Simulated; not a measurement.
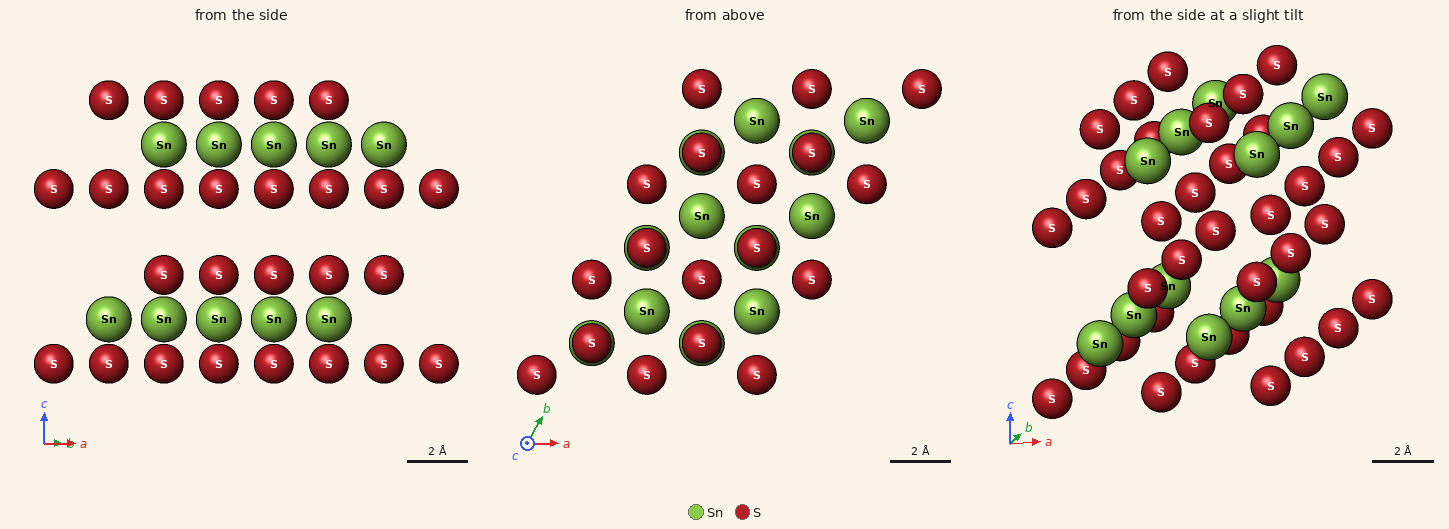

A spheres-only picture of a periodic slab, seen from the side, from above and from the side at a slight tilt. The surface normal points up in side views; the vacuum is left out. 2×3 cells are drawn in the plane, with atoms at the edges repeated.

The cell holds 2 Sn, 4 S.

**What do the upper and lower surfaces expose?**

The top face ends in S, the bottom face in S. The two faces are alike.

**Give the thickness from the bottom atom to the top atom.**

About 9 Å from the lowest to the highest atom.

**What is the stacking of atomic planes, top to bottom?**

Six planes: S / Sn / S / S / Sn / S.

The structure comes from a structure listed in the Materials Project. The cell was then strained or its atoms displaced on purpose. A calculation with the program used it as input.

Run time: the PBE+D3(BJ) single point behind this (6 atoms in its input) needed 6 s (wall time) on 2 threads of Intel Xeon Platinum 8488C (Sapphire Rapids), with a peak memory of 0.52 GiB. The host was shared, and the program was a development build.
